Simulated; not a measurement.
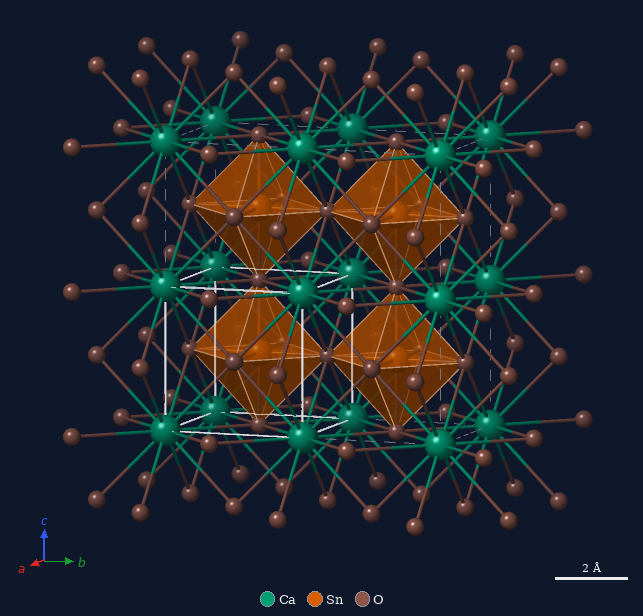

Crystal structure, polyhedral style, seen slightly off an axis. Shown are 1×2×2 repeats of the conventional unit cell, one of them outlined in solid lines. Some neighbours outside the box are added.

CaSnO3, space group Pm-3m (No. 221), a = 4.06 Å, b = 4.06 Å, c = 4.06 Å, α = 90.00°, β = 90.00°, γ = 90.00°.

Setup: unnamed code, DFT PBE, scalar-relativistic, plane waves, PAW; plane waves up to 420 eV, 8×8×8 k-mesh, Gaussian smearing of 0.02 eV, no spin polarisation.

Question: How large a gap does the method give, if there is one?

Answer: A semiconductor at this level, with a gap of 1.41 eV on the k-mesh (the true edges may lie between mesh points, so the gap can be somewhat smaller).

It goes back to a structure listed in the Materials Project. The geometry was optimised with DFT PBE, scalar-relativistic, plane waves, PAW.

Time and hardware: the PBE cell relaxation behind this (5 atoms in its input) needed 10 s of wall time on one thread of virtual AMD Turin (Zen 5), with a peak memory of 0.43 GiB. The host was shared, so the time is rough. The program was a development build.
